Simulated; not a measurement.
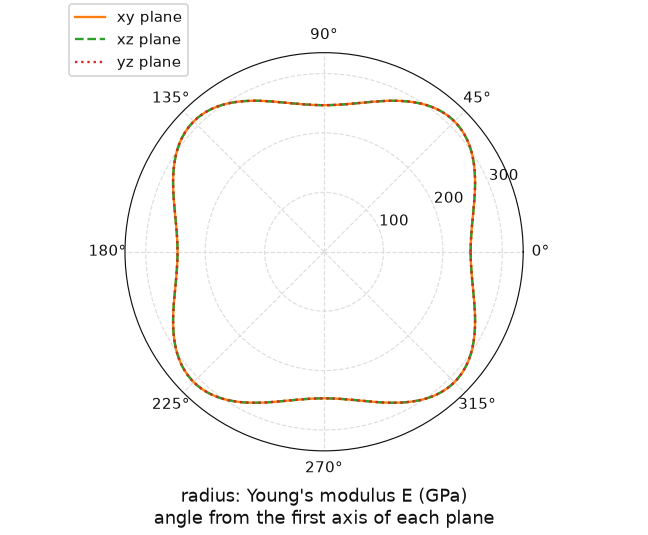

Plotted: Young's modulus as a function of direction in the xy, xz and yz planes.

Method: plane-wave DFT, no spin polarisation; elastic constants in Voigt order on the axes of the given cell. Level: LDA.

For which of these solids was it computed?
A. ZnS, F-43m (No. 216), 19.7 Å³/atom
B. SiC, P6_3mc (No. 186), 10.3 Å³/atom
C. MgO, Fm-3m (No. 225), 9.2 Å³/atom

C, MgO: E along x, y, z: 247, 247, 247 GPa. The others give: ZnS, E along x, y, z: 63.3, 63.3, 63.3 GPa; SiC, E along x, y, z: 476, 476, 530 GPa.

For MgO, limits of the calculation: cell stressed by over 3 GPa.

For SiC, limits of the calculation: cell stressed by over 3 GPa.

For ZnS, limits of the calculation: cell stressed by over 3 GPa.

Time and hardware: 3 timed runs behind this (LDA elastic-constant; inputs of 2 to 4 atoms) needed 2.9 to 33 s of wall time each, on 2 threads of various Arm Neoverse and Intel Xeon processors. The hosts were shared with other jobs. The program was a development build.
